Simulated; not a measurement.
## NbPd2: 6 runs along one coordinate

System: NbPd2 (Immm, 3 atoms in the cell).
Method: Kohn-Sham DFT of a periodic cell, LDA, built-in PAW, no spin polarisation.

The 6 runs differ only in the geometry, by an even scaling of the cell at fixed fractional positions. The structure derives from a Materials Project entry.

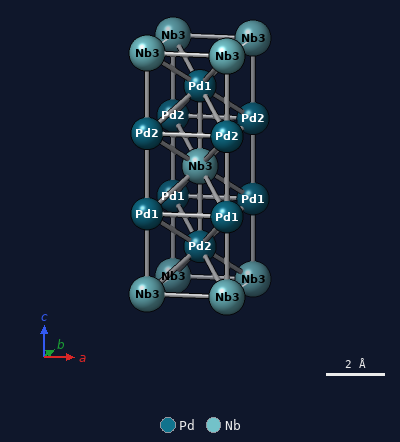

Figure 1. The structure of run 4 (ball-and-stick view of the cell 2 times as large as that of the calculation, set on its symmetry axes, seen slightly off an axis; atoms are numbered from 1 in the order of the input). An atom can appear more than once, as a periodic image.

**Input of run 4**
```yaml
crystal:
  lattice:
    - [-1.4270026421, 1.9853520599, 4.2484166689]
    - [1.4270026421, -1.9853520599, 4.2484166689]
    - [1.4270026421, 1.9853520599, -4.2484166689]
  atoms:
    - { symbol: Pd, position: [0.33342373, 0.33342373, 0.0] }
    - { symbol: Pd, position: [0.66657627, 0.66657627, 0.0] }
    - { symbol: Nb, position: [0.0, 0.0, 0.0] }
hamiltonian:
  xc: lda
  pseudopotentials: { kind: paw }
kpoints:
  mp_grid: { grid: [11, 11, 11] }
scf:
  occupations: { method: fermi_dirac, width: 0.05 }
output:
  forces: true
  stress: true
  eigenvalues: true
```

Command:
```bash
dft run input.yaml --threads 2 --pin off --max-ram 5632MiB --backend cpu --events-out ev --progress --plain --runs-dir out
```

Run 2 differs from it as follows:
```diff
-    - [-1.4270026421, 1.9853520599, 4.2484166689]
-    - [1.4270026421, -1.9853520599, 4.2484166689]
-    - [1.4270026421, 1.9853520599, -4.2484166689]
+    - [-1.4080997191, 1.9590529095, 4.192139623]
+    - [1.4080997191, -1.9590529095, 4.192139623]
+    - [1.4080997191, 1.9590529095, -4.192139623]
```

**Results, with one run withheld**

| run | volume per atom (Å³) | free energy per atom, from the lowest run given (meV) | pressure (GPa) |
| --- | --- | --- | --- |
| 1 | 15.104 | 0.00 | −2.96 |
| 2 | 15.419 | ? | ? |
| 3 | 15.734 | 28.60 | −11.25 |
| 4 | 16.048 | 54.14 | −14.68 |
| 5 | 16.363 | 86.01 | −17.71 |
| 6 | 16.678 | 123.46 | −20.37 |

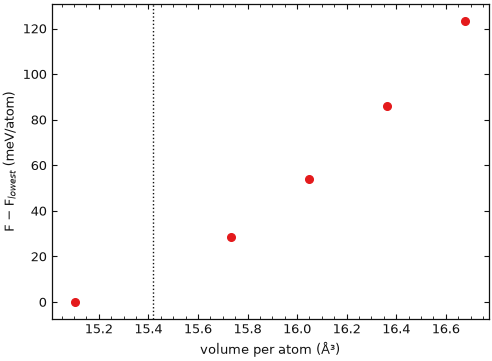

Figure 2. Free energy per atom of the runs given; the dotted line marks run 2.

Fit the runs given and predict run 2.

A cubic polynomial in V^(−2/3) (the Birch–Murnaghan form), fitted to the 5 runs given, misses them by at most 0.02 meV per atom. With x = V^(−2/3) − 0.15769 Å⁻², it reads F = 47.131 − 13158 x + 8.6218e+05 x² + 3.2492e+06 x³ (meV per atom). At run 2 it gives 10.20 meV per atom, and the run itself gives 10.24. The slope of the fit gives a pressure −dF/dV of −7.37 GPa there, and the run prints −7.36 GPa. The fit has no minimum inside this range.

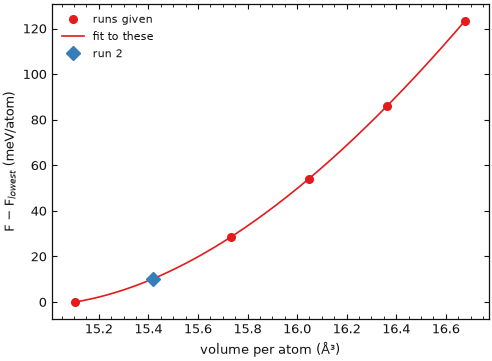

Figure 3. The fit and the withheld run.

**Output, shortened to warnings, some set-up lines, iterations and results (run 2)**
```
Basis set: ecut = 420 eV, 901 PW (Γ), FFT grids on a1+a3, a2+a3, a3
Symmetry: 8 space group operations
k-points: 216 of 1331
Initial density: superposition of atomic densities (neutral atoms: chi_scale 0, normalization atom), corrected by the library's trained network
[...]
SCF iter   1: F=—  HF=-18133.191425 eV  |F-HF|=—  |Δ(HF+E_count)|=         —  Δρ=1.39e-2  dr2=1.09e-1  ethr=1.77e-3  ⟨swp⟩=5.8  Hψ=25869  notcnv=0
SCF iter   2: F=—  HF=-18133.178906 eV  |F-HF|=—  |Δ(HF+E_count)|=   1.25e-2  Δρ=5.62e-3  dr2=1.81e-2  ethr=2.22e-4  ⟨swp⟩=2.0  Hψ=8997  notcnv=0  defer=37
SCF iter   3: F=—  HF=-18133.176361 eV  |F-HF|=—  |Δ(HF+E_count)|=   2.55e-3  Δρ=1.14e-3  dr2=8.13e-4  ethr=3.70e-5  ⟨swp⟩=1.0  Hψ=6416  notcnv=0  defer=37
SCF iter   4: F=—  HF=-18133.176243 eV  |F-HF|=—  |Δ(HF+E_count)|=   1.18e-4  Δρ=2.19e-4  dr2=2.50e-5  ethr=1.66e-6  ⟨swp⟩=1.6  Hψ=6834  notcnv=0  defer=37
SCF iter   5: F=—  HF=-18133.176233 eV  |F-HF|=—  |Δ(HF+E_count)|=   9.50e-6  Δρ=4.31e-5  dr2=1.15e-6  ethr=5.11e-8  ⟨swp⟩=2.0  Hψ=8868  notcnv=0  defer=37
SCF iter   6: F=-18133.176233 eV  HF=-18133.176233 eV  |F-HF|=2.35e-8  |Δ(HF+E_count)|=   2.72e-7  Δρ=7.22e-6  dr2=3.71e-8  ethr=2.04e-10  ⟨swp⟩=5.8  Hψ=24673  notcnv=0
SCF 1 converged in 6 iterations: F = -18133.176233 eV  dr2 = 3.71e-8
SCF converged after 6 iterations
Free energy (F): -18133.176233 eV
Harris-Foulkes:  -18133.176233 eV  (|F-HF|=2.35e-8)
Internal energy: -18133.159609 eV  (E = F + TS)
E sigma→0 (E₀):  -18133.167921 eV
Entropy (-TS):   -0.016624 eV (-5.541 meV/atom)
Fermi energy:    19.909888 eV
--- Per-component energies (eV) ---
  E_band       = -343.225974
  E_kinetic    = 1423.019647
  E_local      = -4378.166327  (includes V_loc(G=0)·N_el)
  E_nonlocal   = 566.176414
  E_hartree    = 1728.401691
  E_xc         = -511.628590
  E_vxc        = -637.672737  (∫ρ·V_xc dr)
  E_paw        = -10209.369322  (= ΣΔE_a)
  E_vpaw       = -773.382592  (= ΣTr[D̂ρ^β])
  E_aug_tail   = 0.000405  (compensation charges beyond the density's cutoff)
  E_ewald      = -6753.380688
  E_core_change = 1.787162  (= ΣΔE_core)
  E_smearing   = -0.016624  (= −TS)
  E_closure    = 0.000000  (closes the sum)
  Σ components = -18133.176233   (vs F -18133.176233, Δ=0.00e0)
--- Forces (eV/Å), atoms counted from 1 ---
  atom   1  Pd     0.00000000     0.00000000     0.05639998
  atom   2  Pd     0.00000000     0.00000000    -0.05639998
  atom   3  Nb     0.00000000     0.00000000    -0.00000000
  max |Σ_I F_I| component: 6.94e-18 eV/Å
--- Stress (GPa, compression-positive) ---
       -7.127502       0.000000       0.000000
        0.000000      -7.182120       0.000000
        0.000000       0.000000      -7.782303
  P = ⅓ Tr σ = -7.3640 GPa (-73.640 kbar)
```

Timing: 6 timed runs behind this (LDA single point; inputs of 3 atoms) took 5.9 to 6.7 s of wall time each (median 6.3 s), on 2 threads of Intel Xeon Platinum 8375C (Ice Lake). The hosts were shared, so the times are rough. The program was a development build.
